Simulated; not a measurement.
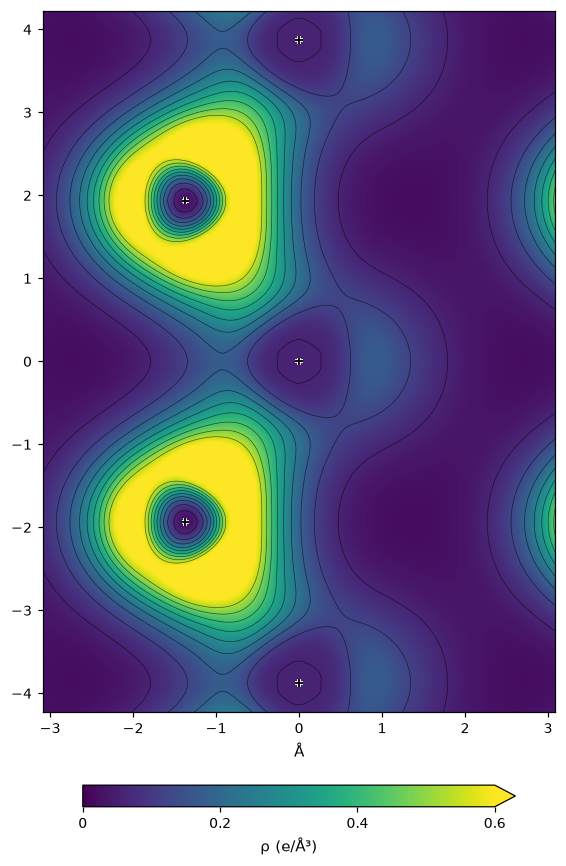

The valence charge density (pseudo) on a plane through atoms (crosses mark nuclei in the plane).

All numbers below come from DFT r2SCAN, scalar-relativistic, plane waves, PAW.

Candidates:
A. AlP, a = 5.48 Å, b = 5.48 Å, c = 5.48 Å, α = 90.00°, β = 90.00°, γ = 90.00°. Space group F-43m.
B. Al3P3CO (slab), a = 3.87 Å, b = 3.87 Å, c = 27.27 Å, α = 90.00°, β = 90.00°, γ = 120.00°. Relaxed with some atoms held in place (force components of up to 0.9 eV/Å remain on those).

### Which candidate gave the map?

Candidate A: AlP on the (101) plane of the conventional cell, which holds Al and P. Al–P (2.37 Å): ρ is about 0.52 e/Å³ halfway.

Cost: of two timed runs behind this, the shorter took 7.1 s of wall time and the longer 59 s, on 2 threads of Intel Xeon 6975P-C (Granite Rapids) or Intel Xeon Platinum 8259CL (Skylake/Cascade Lake). Shared hosts; development build.
